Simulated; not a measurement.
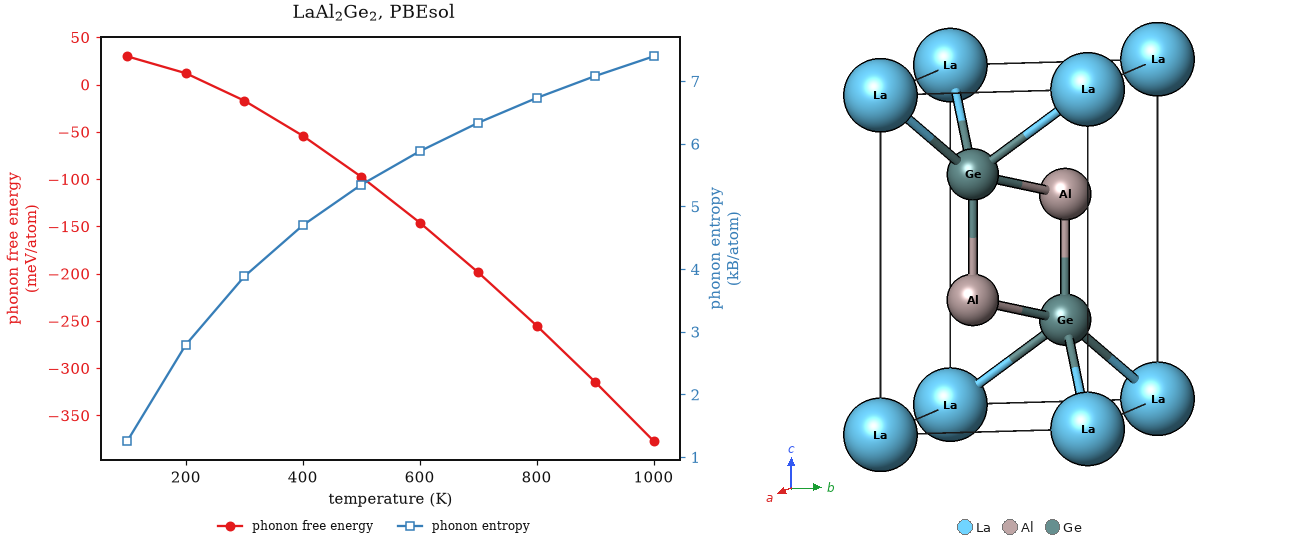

The picture above shows the phonon free energy and phonon entropy against temperature for LaAl₂Ge₂, space group P-3m1 (No. 164). The conventional cell is drawn beside the plot.

Cell as given: a = 4.270 Å, b = 4.270 Å, c = 6.961 Å, α = 90.00°, β = 90.00°, γ = 120.00°; 5 atoms.

Calculation: plane-wave density functional theory, PAW datasets, Gaussian smearing 0.15 eV: harmonic lattice thermodynamics at fixed volume from displacements in the supercell given; kB is Boltzmann's constant. Level: PBEsol, no spin polarisation.

PAW set soft_2; wave cutoff 420 eV; k mesh of unit cell 10×10×6; supercell (2, 2, 1).

### What does the phonon free energy do across the range?

It falls from 30 meV/atom at temperature 100 K to −377 meV/atom at 1000 K.

### What does the phonon entropy do across the range?

It rises from 1.258 kB/atom at temperature 100 K to 7.395 kB/atom at 1000 K.

### What does the calculation give for the zero point phonon energy?

33.7 meV/atom.

Limits of the calculation: a metal or a gap under 0.1 eV, low and unstable modes depend on mesh and smearing.

The PBEsol phonon run behind this needed 96 s on 4 threads of AMD EPYC 9R45 (Zen 5), with a peak memory of 2.7 GiB. The command was `dft run input.yaml --threads 4 --pin off --max-ram 8192MiB --backend cpu --events-out ev --progress --plain --runs-dir out`. The host was shared with other jobs. The program was a development build.
